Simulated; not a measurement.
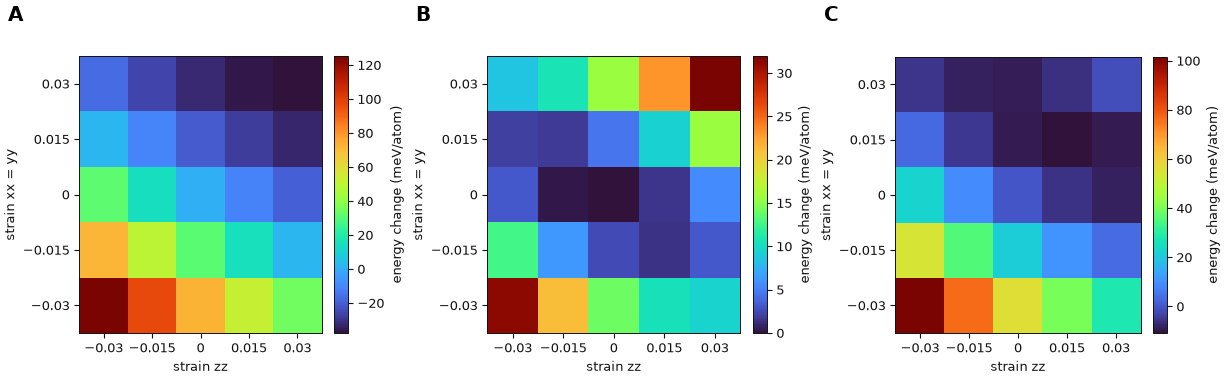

Each panel shows the map of the energy change over strain zz and strain xx = yy for one of these solids: Ag, Fm-3m (No. 225), 17.1 Å³/atom; Al, Fm-3m (No. 225), 16.6 Å³/atom; HgTe, F-43m (No. 216), 33.5 Å³/atom.

How it was computed, with an electronic-structure code: biaxial strain in the xy plane and strain along z of a crystal, fractional coordinates fixed, by plane-wave density functional theory with PAW datasets, free energies less that of the undisturbed cell, pressure positive in compression. Level: PBE, no spin polarisation.

Match the panels to the solids.

A is HgTe (energy change from −38 meV/atom to 125 meV/atom); B is Al (energy change from 0.00 meV/atom to 31.97 meV/atom); C is Ag (energy change from −11 meV/atom to 102 meV/atom).

For Ag, limits of the calculation: reference crystal is not relaxed.

For Al, limits of the calculation: reference crystal is not relaxed.

For HgTe, limits of the calculation: reference crystal is not relaxed.

Timing: 75 of the runs behind this (PBE single point) took 1.1 to 17 s of wall time each (median 6.9 s), on one thread of various AMD EPYC, Arm Neoverse and Intel Xeon processors. The hosts were shared, so the times are rough. The program was a development build.
